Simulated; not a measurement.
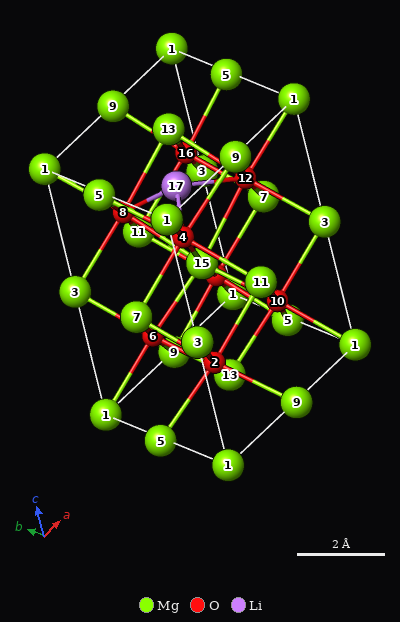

Figure 1. The starting structure (ball-and-stick view of the cell of the calculation, seen slightly off an axis; atoms are numbered from 1 in the order of the input). An atom can appear more than once, as a periodic image.

# LiMg8O8 (charge +1): nudged elastic band (part 1 of 3)

The run: nudged elastic band of LiMg8O8 (defect cell, 17 atoms in the cell, total charge +1). Method and program: DFT PBE, scalar-relativistic, plane waves, PAW, PAW set soft_1, no spin polarisation.

The structure derives from an entry of the Crystallography Open Database. It belongs to a series of runs on one base structure; here: band between the two ends. Figures and captions count atoms from 1; the log counts them from 0 in places.

Input file:
```yaml
crystal:
  lattice:
    - [0.0, 4.249, 4.249]
    - [4.249, 0.0, 4.249]
    - [4.249, 4.249, 0.0]
  atoms:
    - { symbol: Mg, position: [0.00046398, -0.00048641, -6.758e-05] }
    - { symbol: O, position: [0.25291402, 0.2519082, 0.24265988] }
    - { symbol: Mg, position: [0.0004655, -0.00048704, 0.50042505] }
    - { symbol: O, position: [0.2529199, 0.25191262, 0.75287706] }
    - { symbol: Mg, position: [-0.0338818, 0.51079321, 0.01171385] }
    - { symbol: O, position: [0.2499917, 0.74948747, 0.25043474] }
    - { symbol: Mg, position: [0.00046569, 0.49901994, 0.50042506] }
    - { symbol: O, position: [0.25292829, 0.74165577, 0.75288535] }
    - { symbol: Mg, position: [0.51177888, -0.03491908, 0.01173808] }
    - { symbol: O, position: [0.75046781, 0.24902807, 0.25042566] }
    - { symbol: Mg, position: [0.49997313, -0.00048641, 0.50042341] }
    - { symbol: O, position: [0.7427046, 0.25190767, 0.7528705] }
    - { symbol: Mg, position: [0.51176431, 0.51080575, 0.01172325] }
    - { symbol: O, position: [0.75047286, 0.74948493, 0.2504306] }
    - { symbol: Mg, position: [0.51175602, 0.51079452, 0.46607363] }
    - { symbol: O, position: [0.75047655, 0.74948714, 0.74995067] }
    - { symbol: Li, position: [0.37538055, 0.37432506, 0.87533468] }
total_charge: 1
basis:
  ecutwfc: 420.0
kpoints:
  mp_grid: { grid: [2, 2, 2] }
hamiltonian:
  xc: pbe
  pseudopotentials: { kind: paw, paw: { folder: soft_1 } }
scf:
  occupations: { method: gaussian, width: 0.05 }
  lower_state_search: "off"
neb:
  images: 5
  f_tol: 0.05
  initial_path: idpp
  max_iterations: 80
  optimiser: lbfgs
  final_atoms:
    - { symbol: Mg, position: [-0.00051191, -0.00011267, 0.00052245] }
    - { symbol: O, position: [0.24947714, 0.24989225, 0.25054847] }
    - { symbol: Mg, position: [-0.00051326, -0.00011214, 0.50102228] }
    - { symbol: O, position: [0.24948458, 0.2498985, 0.75101199] }
    - { symbol: Mg, position: [-0.00051294, 0.50038711, 0.0005228] }
    - { symbol: O, position: [0.24947977, 0.75036972, 0.25055017] }
    - { symbol: Mg, position: [0.03383441, 0.48860404, 0.48924518] }
    - { symbol: O, position: [0.25725527, 0.74745823, 0.74812746] }
    - { symbol: Mg, position: [0.49998542, -0.0001123, 0.00052246] }
    - { symbol: O, position: [0.74996446, 0.24989121, 0.25054767] }
    - { symbol: Mg, position: [0.48818958, 0.0342695, 0.48923375] }
    - { symbol: O, position: [0.74703028, 0.25769456, 0.74812237] }
    - { symbol: Mg, position: [0.48817589, 0.48857855, 0.03495264] }
    - { symbol: O, position: [0.74702176, 0.74744462, 0.25838912] }
    - { symbol: Mg, position: [0.48819588, 0.48860116, 0.48924194] }
    - { symbol: O, position: [0.74703476, 0.74745649, 0.74812597] }
    - { symbol: Li, position: [0.62457391, 0.62501683, 0.62570602] }
  order_check: true
```

Launched with:
```bash
dft run input.yaml --threads 1 --pin off --max-ram 3072MiB --backend cpu --events-out ev --progress --plain --runs-dir out
```

What the program printed:
```
Warning: neb: disabling space-group detection — the band's intermediate images generally break the endpoint symmetry, so no spatial operation reduces the k-mesh or symmetrises the density, except that a semilocal band can use its path's symmetry ahead of convergence; time reversal is kept, so that k and −k are solved as one point where they differ and the mesh holds both, and exact exchange and, on two spinor components, a DFT+U term hold to it where the run has them: on two components no moment then forms, and a state that bears one, which a typed moment (crystal.atoms[].spin; refused beside efield: under a hybrid functional) reaches, can lie lower, under hf by electronvolts; crystal.symmetry.detect: false (a key that needs symmetry detection or time reversal refuses this as the deck is read) with time_reversal: false beside it drops time reversal too
Engine: dft, aarch64-unknown-linux-gnu
Pseudopotentials: kind: paw
Pseudopotential: Mg, paw, valence charge 10, recommended cutoff 420 eV (normal), [file]
Pseudopotential: O, paw, valence charge 6, recommended cutoff 420 eV (normal), [file]
Pseudopotential: Li, paw, valence charge 3, recommended cutoff 420 eV (normal), [file]
Functional definition: PBE
  parameter kappa = 0.804
  parameter beta = 0.06672455060314922
  exchange = pbe_x(kappa = kappa, mu = beta*pi^2/3)
  correlation = pbe_c(beta = beta)
NEB image 0
Crystal: 17 atoms, lattice volume = 153.423 Å³
Basis set: ecut = 420 eV, 2975 PW (Γ), exchange–correlation on 90×90×90 points (8 copies of the dense FFT grid, shifted against one another)
Bands: 82, of which v1, the nominal top of the filled ones, is band 65 counted from 1 (64 counted from 0)
Symmetry: 1 space group operations
k-points: 8
Non-local potential: Mg, projectors of the file, l = 0: 3, l = 1: 2, l = 2: 1
Non-local potential: O, projectors of the file, l = 0: 2, l = 1: 2, l = 2: 1
Non-local potential: Li, projectors of the file, l = 0: 3, l = 1: 2, l = 2: 1
PAW form: soft (Blöchl's): semilocal exchange-correlation on the pseudo side does not see the compensation charge
PAW one-centre angular grid: Mg, 110 points (default); XC on 64 Gauss nodes
PAW one-centre angular grid: O, 110 points (default); XC on 64 Gauss nodes
PAW one-centre angular grid: Li, 110 points (default); XC on 96 Gauss nodes
Initial density: superposition of atomic densities (chi_scale 0.1, normalization cell, long waves kept (reshape's long-wave potential 0.02 eV rms))
Initial wavefunctions: pseudopotential atomic-orbital guess
Functional: x = pbe(κ = 0.804, μ = 0.2195149727645171), c = pbe(β = 0.06672455060314922)
SCF iter   1: F=—  HF=-20167.262902 eV  |F-HF|=—  |Δ(HF+E_count)|=         —  Δρ=9.08e-2  dr2=8.17e0  ethr=3.10e-3  ⟨swp⟩=5.9  Hψ=2801  notcnv=0  defer=7
preconditioner: auto → Resta (q_TF=auto, 2.654 Å⁻¹)  ε∞=3.4  [insulator: Δε(μ)=4.334 eV  Ē_g=15.513 eV  σ=0.050 eV  W_gap=1.00  n_scr=58 (ndim 8)  ℏωp=24.0 eV  f_vac=0.000  D(μ)=0.00/eV (n_scr^D=0)  ε∞_Penn≈3.4]
SCF iter   2: F=—  HF=-20165.721766 eV  |F-HF|=—  |Δ(HF+E_count)|=    1.54e0  Δρ=4.53e-2  dr2=2.35e0  ethr=3.10e-3  ⟨swp⟩=2.0  Hψ=1255  notcnv=0  defer=81
SCF iter   3: F=—  HF=-20165.818924 eV  |F-HF|=—  |Δ(HF+E_count)|=   9.72e-2  Δρ=8.25e-3  dr2=9.15e-2  ethr=1.80e-3  ⟨swp⟩=3.0  Hψ=993  notcnv=0  defer=81
SCF iter   4: F=—  HF=-20165.850400 eV  |F-HF|=—  |Δ(HF+E_count)|=   3.15e-2  Δρ=1.75e-3  dr2=3.51e-3  ethr=7.04e-5  ⟨swp⟩=2.0  Hψ=1073  notcnv=0  defer=81
SCF iter   5: F=—  HF=-20165.852531 eV  |F-HF|=—  |Δ(HF+E_count)|=   2.13e-3  Δρ=3.44e-4  dr2=1.26e-4  ethr=2.70e-6  ⟨swp⟩=2.0  Hψ=1005  notcnv=0  defer=81
SCF iter   6: F=—  HF=-20165.852519 eV  |F-HF|=—  |Δ(HF+E_count)|=   1.20e-5  Δρ=8.50e-5  dr2=1.60e-5  ethr=9.68e-8  ⟨swp⟩=2.0  Hψ=1075  notcnv=0  defer=81
SCF iter   7: F=—  HF=-20165.852604 eV  |F-HF|=—  |Δ(HF+E_count)|=   8.48e-5  Δρ=1.95e-5  dr2=1.58e-6  ethr=1.23e-8  ⟨swp⟩=2.0  Hψ=1087  notcnv=0  defer=81
SCF iter   8: F=-20165.852604 eV  HF=-20165.852604 eV  |F-HF|=3.82e-10  |Δ(HF+E_count)|=   4.81e-7  Δρ=5.93e-6  dr2=4.85e-8  ethr=7.69e-11  ⟨swp⟩=3.0  Hψ=2555  notcnv=0
SCF 1 converged in 8 iterations: F = -20165.852604 eV  dr2 = 4.85e-8
  greatest PAW one-centre occupation: 1.001 electrons in one spin orbital (limit 2), on the Li atom at site 16 (counted from 0), in its partial waves of l = 0
NSCF: frozen V_eff on 8 k-points
NEB image 6
SCF iter   1: F=—  HF=-20167.261788 eV  |F-HF|=—  |Δ(HF+E_count)|=         —  Δρ=9.08e-2  dr2=8.16e0  ethr=3.10e-3  ⟨swp⟩=5.9  Hψ=2717  notcnv=0  defer=7
SCF iter   2: F=—  HF=-20165.722809 eV  |F-HF|=—  |Δ(HF+E_count)|=    1.54e0  Δρ=4.54e-2  dr2=2.35e0  ethr=3.10e-3  ⟨swp⟩=2.0  Hψ=1255  notcnv=0  defer=81
SCF iter   3: F=—  HF=-20165.818959 eV  |F-HF|=—  |Δ(HF+E_count)|=   9.62e-2  Δρ=8.21e-3  dr2=9.09e-2  ethr=1.81e-3  ⟨swp⟩=3.0  Hψ=993  notcnv=0  defer=81
SCF iter   4: F=—  HF=-20165.850405 eV  |F-HF|=—  |Δ(HF+E_count)|=   3.14e-2  Δρ=1.74e-3  dr2=3.49e-3  ethr=6.99e-5  ⟨swp⟩=2.0  Hψ=1070  notcnv=0  defer=81
SCF iter   5: F=—  HF=-20165.852533 eV  |F-HF|=—  |Δ(HF+E_count)|=   2.13e-3  Δρ=3.42e-4  dr2=1.24e-4  ethr=2.68e-6  ⟨swp⟩=2.0  Hψ=1005  notcnv=0  defer=81
SCF iter   6: F=—  HF=-20165.852523 eV  |F-HF|=—  |Δ(HF+E_count)|=   9.35e-6  Δρ=8.39e-5  dr2=1.57e-5  ethr=9.57e-8  ⟨swp⟩=2.0  Hψ=1075  notcnv=0  defer=81
SCF iter   7: F=—  HF=-20165.852609 eV  |F-HF|=—  |Δ(HF+E_count)|=   8.63e-5  Δρ=1.94e-5  dr2=1.56e-6  ethr=1.21e-8  ⟨swp⟩=2.0  Hψ=1124  notcnv=0  defer=81
SCF iter   8: F=-20165.852609 eV  HF=-20165.852609 eV  |F-HF|=1.07e-9  |Δ(HF+E_count)|=   4.79e-7  Δρ=5.90e-6  dr2=4.85e-8  ethr=7.69e-11  ⟨swp⟩=3.0  Hψ=2515  notcnv=0
SCF 2 converged in 8 iterations: F = -20165.852609 eV  dr2 = 4.85e-8
NSCF: frozen V_eff on 8 k-points
NEB end point (image 0): max|allowed force component| = 1.723e-2 eV/Å (the criterion of neb.relax_end_points is 1.000e-2)
NEB end point (image 6): max|allowed force component| = 1.685e-2 eV/Å (the criterion of neb.relax_end_points is 1.000e-2)
NEB image 1
Initial density: superposition of atomic densities (chi_scale 0.1, normalization cell, long waves kept (reshape's long-wave potential 0.03 eV rms))
SCF iter   1: F=—  HF=-20166.556018 eV  |F-HF|=—  |Δ(HF+E_count)|=         —  Δρ=9.10e-2  dr2=7.98e0  ethr=3.10e-3  ⟨swp⟩=5.9  Hψ=2765  notcnv=0  defer=13
preconditioner: auto → Resta (q_TF=auto, 2.654 Å⁻¹)  ε∞=3.4  [insulator: Δε(μ)=4.199 eV  Ē_g=15.449 eV  σ=0.050 eV  W_gap=1.00  n_scr=58 (ndim 8)  ℏωp=24.0 eV  f_vac=0.000  D(μ)=0.00/eV (n_scr^D=0)  ε∞_Penn≈3.4]
SCF iter   2: F=—  HF=-20165.071084 eV  |F-HF|=—  |Δ(HF+E_count)|=    1.48e0  Δρ=4.54e-2  dr2=2.30e0  ethr=3.10e-3  ⟨swp⟩=2.0  Hψ=1265  notcnv=0  defer=79
SCF iter   3: F=—  HF=-20165.179361 eV  |F-HF|=—  |Δ(HF+E_count)|=   1.08e-1  Δρ=8.28e-3  dr2=9.23e-2  ethr=1.77e-3  ⟨swp⟩=3.2  Hψ=1022  notcnv=0  defer=79
SCF iter   4: F=—  HF=-20165.210725 eV  |F-HF|=—  |Δ(HF+E_count)|=   3.14e-2  Δρ=1.76e-3  dr2=3.50e-3  ethr=7.10e-5  ⟨swp⟩=2.1  Hψ=1103  notcnv=0  defer=79
[...]
NEB image 2
Initial density: superposition of atomic densities (chi_scale 0.1, normalization cell, long waves kept (reshape's long-wave potential 0.04 eV rms))
preconditioner: auto → Resta (q_TF=auto, 2.654 Å⁻¹)  ε∞=3.4  [insulator: Δε(μ)=4.035 eV  Ē_g=15.370 eV  σ=0.050 eV  W_gap=1.00  n_scr=58 (ndim 8)  ℏωp=24.0 eV  f_vac=0.000  D(μ)=0.00/eV (n_scr^D=0)  ε∞_Penn≈3.4]
NEB image 3
preconditioner: auto → Resta (q_TF=auto, 2.654 Å⁻¹)  ε∞=3.4  [insulator: Δε(μ)=3.972 eV  Ē_g=15.338 eV  σ=0.050 eV  W_gap=1.00  n_scr=58 (ndim 8)  ℏωp=24.0 eV  f_vac=0.000  D(μ)=0.00/eV (n_scr^D=0)  ε∞_Penn≈3.4]
NEB image 4
NEB image 5
NEB iter   1: max|band force component| = 3.382e0 eV/Å  barrier→ = 2.5232 eV  barrier← = 2.5232 eV  Δτ_max = 0.0558 Å  (56 SCF iters)
NEB image 1
Initial density: handed on by an earlier stage of this run
Initial wavefunctions: those handed on with the density
preconditioner: auto → Resta (q_TF=auto, 2.654 Å⁻¹)  ε∞=3.3  [insulator: Δε(μ)=4.633 eV  Ē_g=15.706 eV  σ=0.050 eV  W_gap=1.00  n_scr=58 (ndim 8)  ℏωp=24.0 eV  f_vac=0.000  D(μ)=0.00/eV (n_scr^D=0)  ε∞_Penn≈3.3]
NEB image 2
preconditioner: auto → Resta (q_TF=auto, 2.654 Å⁻¹)  ε∞=3.4  [insulator: Δε(μ)=4.540 eV  Ē_g=15.630 eV  σ=0.050 eV  W_gap=1.00  n_scr=58 (ndim 8)  ℏωp=24.0 eV  f_vac=0.000  D(μ)=0.00/eV (n_scr^D=0)  ε∞_Penn≈3.4]
NEB image 3
preconditioner: auto → Resta (q_TF=auto, 2.654 Å⁻¹)  ε∞=3.4  [insulator: Δε(μ)=4.492 eV  Ē_g=15.593 eV  σ=0.050 eV  W_gap=1.00  n_scr=58 (ndim 8)  ℏωp=24.0 eV  f_vac=0.000  D(μ)=0.00/eV (n_scr^D=0)  ε∞_Penn≈3.4]
NEB image 4
NEB image 5
NEB iter   2: max|band force component| = 1.572e0 eV/Å  barrier→ = 2.0983 eV  barrier← = 2.0983 eV  Δτ_max = 0.0772 Å  (30 SCF iters)
[... from here on the SCF iterations and repeated set-up lines of each step are left out, up to the last step ...]
NEB image 1
NEB image 2
NEB image 3
NEB image 4
NEB image 5
NEB iter   3: max|band force component| = 4.868e-1 eV/Å  barrier→ = 1.7302 eV  barrier← = 1.7302 eV  CI = image 3  Δτ_max = 0.0084 Å  (32 SCF iters)
NEB image 1
NEB image 2
NEB image 3
NEB image 4
NEB image 5
NEB iter   4: max|band force component| = 4.665e-1 eV/Å  barrier→ = 1.7059 eV  barrier← = 1.7059 eV  CI = image 3  Δτ_max = 0.0502 Å  (28 SCF iters)
NEB image 1
NEB image 2
NEB image 3
NEB image 4
NEB image 5
NEB iter   5: max|band force component| = 2.208e-1 eV/Å  barrier→ = 1.6364 eV  barrier← = 1.6364 eV  CI = image 3  Δτ_max = 0.0211 Å  (32 SCF iters)
NEB image 1
NEB image 2
NEB image 3
NEB image 4
NEB image 5
NEB iter   6: max|band force component| = 2.614e-1 eV/Å  barrier→ = 1.6328 eV  barrier← = 1.6328 eV  CI = image 3  Δτ_max = 0.0040 Å  (30 SCF iters)
NEB image 1
NEB image 2
NEB image 3
NEB image 4
NEB image 5
NEB iter   7: max|band force component| = 1.535e-1 eV/Å  barrier→ = 1.6313 eV  barrier← = 1.6313 eV  CI = image 3  Δτ_max = 0.0055 Å  (26 SCF iters)
NEB image 1
NEB image 2
NEB image 3
NEB image 4
NEB image 5
NEB iter   8: max|band force component| = 5.038e-2 eV/Å  barrier→ = 1.6302 eV  barrier← = 1.6302 eV  CI = image 3  Δτ_max = 0.0030 Å  (28 SCF iters)
NEB image 1
NEB image 2
NEB image 3
NEB image 4
NEB image 5
NEB iter   9: max|band force component| = 6.007e-2 eV/Å  barrier→ = 1.6296 eV  barrier← = 1.6296 eV  CI = image 3  Δτ_max = 0.0011 Å  (26 SCF iters)
NEB image 1
NEB image 2
NEB image 3
NEB image 4
NEB image 5
NEB iter  10: max|band force component| = 4.446e-2 eV/Å  barrier→ = 1.6294 eV  barrier← = 1.6294 eV  CI = image 3  Δτ_max = 0.0186 Å  (26 SCF iters)
NEB image 3
NEB iter  11: max|band force component| = 1.069e-1 eV/Å  barrier→ = 1.6252 eV  barrier← = 1.6252 eV  CI = image 3  Δτ_max = 0.0382 Å  (6 SCF iters)
NEB image 1
NEB image 2
NEB image 3
NEB image 4
NEB image 5
NEB iter  12: max|band force component| = 1.031e-1 eV/Å  barrier→ = 1.6199 eV  barrier← = 1.6199 eV  CI = image 3  Δτ_max = 0.0300 Å  (30 SCF iters)
NEB image 1
NEB image 2
NEB image 3
NEB image 4
NEB image 5
NEB iter  13: max|band force component| = 1.077e-1 eV/Å  barrier→ = 1.6125 eV  barrier← = 1.6125 eV  CI = image 3  Δτ_max = 0.0316 Å  (30 SCF iters)
NEB image 1
NEB image 2
NEB image 3
NEB image 4
NEB image 5
NEB iter  14: max|band force component| = 1.286e-1 eV/Å  barrier→ = 1.6045 eV  barrier← = 1.6045 eV  CI = image 3  Δτ_max = 0.0340 Å  (30 SCF iters)
NEB image 1
NEB image 2
NEB image 3
NEB image 4
NEB image 5
NEB iter  15: max|band force component| = 1.707e-1 eV/Å  barrier→ = 1.5982 eV  barrier← = 1.5982 eV  CI = image 3  Δτ_max = 0.0170 Å  (30 SCF iters)
NEB image 1
NEB image 2
NEB image 3
NEB image 4
NEB image 5
NEB iter  16: max|band force component| = 9.858e-2 eV/Å  barrier→ = 1.5933 eV  barrier← = 1.5933 eV  CI = image 3  Δτ_max = 0.0169 Å  (30 SCF iters)
NEB image 1
NEB image 2
NEB image 3
NEB image 4
NEB image 5
NEB iter  17: max|band force component| = 8.199e-2 eV/Å  barrier→ = 1.5913 eV  barrier← = 1.5913 eV  CI = image 3  Δτ_max = 0.0090 Å  (28 SCF iters)
NEB image 1
preconditioner: auto → Resta (q_TF=auto, 2.654 Å⁻¹)  ε∞=3.3  [insulator: Δε(μ)=4.637 eV  Ē_g=15.708 eV  σ=0.050 eV  W_gap=1.00  n_scr=58 (ndim 8)  ℏωp=24.0 eV  f_vac=0.000  D(μ)=0.00/eV (n_scr^D=0)  ε∞_Penn≈3.3]
NEB image 2
preconditioner: auto → Resta (q_TF=auto, 2.654 Å⁻¹)  ε∞=3.4  [insulator: Δε(μ)=4.562 eV  Ē_g=15.631 eV  σ=0.050 eV  W_gap=1.00  n_scr=58 (ndim 8)  ℏωp=24.0 eV  f_vac=0.000  D(μ)=0.00/eV (n_scr^D=0)  ε∞_Penn≈3.4]
NEB image 3
preconditioner: auto → Resta (q_TF=auto, 2.654 Å⁻¹)  ε∞=3.4  [insulator: Δε(μ)=4.528 eV  Ē_g=15.585 eV  σ=0.050 eV  W_gap=1.00  n_scr=58 (ndim 8)  ℏωp=24.0 eV  f_vac=0.000  D(μ)=0.00/eV (n_scr^D=0)  ε∞_Penn≈3.4]
NEB image 4
NEB image 5
NEB image 1
NSCF: frozen V_eff on 8 k-points
NEB image 2
NSCF: frozen V_eff on 8 k-points
NEB image 4
NSCF: frozen V_eff on 8 k-points
NEB image 5
NSCF: frozen V_eff on 8 k-points
NEB image 3
NSCF: frozen V_eff on 8 k-points
the band table was solved once a step of the walk had ended and its energy, with any forces and stress, was formed, with the checks that follow a solve (2435 applications of the Hamiltonian). They found nothing against the state; the energy, forces and stress were not computed again (output.eigenvalues in the input reference)
```

Timing: the PBE path search behind this (17 atoms in its input) took 6.9 min of wall time on one thread of Arm Neoverse V2, with a peak memory of 0.68 GiB. The host was shared with other jobs. The program was a development build.
